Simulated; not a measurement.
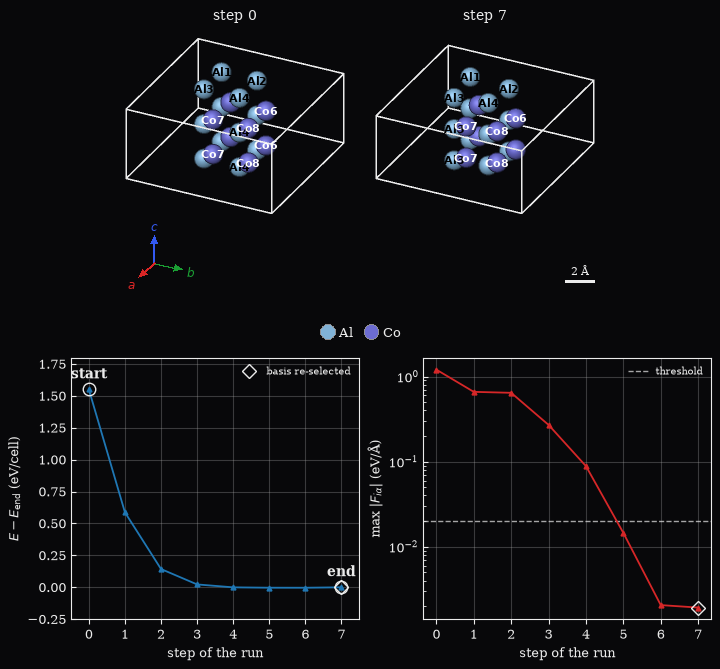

First and last geometry of a relaxation of a wire of composition AlCo, with the history of the run. A spheres-only model of the 2 repeat of the cell, with the vacuum cut short, seen from a free direction.

Case: wire along [0 0 1], 8 atoms a period.

These are results of an electronic-structure code, DFT PBEsol, scalar-relativistic, plane waves, PAW, not measurements. Set-up: plane-wave cutoff 420 eV; k-point mesh 1 × 1 × 19; occupations gaussian; smearing width 0.05 eV; no spin polarisation; cell relaxed at fixed a, b, alpha, beta, gamma; force threshold 0.02 eV/Å; at most 45 steps.

What do the curves and the structures tell?

It converged. The energy falls by 1.550 eV per cell of the calculation in 6 accepted moves (7 points after the start). Largest force component: 1.2 eV/Å at the start, 0.0019 eV/Å at the end. The SCF was repeated once at an unchanged geometry on a basis and grid sized afresh for the cell, which shifted the energy by 3.6 meV per cell of the calculation at most. The largest moves relative to the structure's centre, 0.37 Å, are those of Co atoms. By element the largest moves are Co 0.37 Å, Al 0.30 Å. Along the periodic axis the drawn cell goes c 5.645 → 5.101 Å (−9.6 %). Among the contacts that change: Co–Co 2.823 → 2.325 Å, Al–Al 2.823 → 2.550 Å, Co–Co 2.823 → 2.550 Å, Al–Co 2.444 → 2.323 Å. Among the angles between lasting bonds that change: Co–Co–Co 90.0° → 106.9°, Al–Co–Al 70.5° → 65.6°, Co–Al–Co 70.5° → 66.6°. Cost: 2.3 min on 4 threads of Intel(R) Xeon(R) Platinum 8259CL CPU @ 2.50GHz (Skylake/Cascade Lake), on a shared host, peak memory 1 GiB.

```tsv
step	E − E(0), meV/atom	largest force component, eV/Å	note
0	0.00	1.2071	
1	-120.38	0.6617	
2	-175.90	0.6446	
3	-190.98	0.2704	
4	-193.83	0.0886	
5	-194.20	0.0145	
6	-194.23	0.0021	
7	-193.78	0.0019	same geometry, new basis
```

Limits of the set-up: the k-point mesh may be coarse for a cell with partly filled bands.
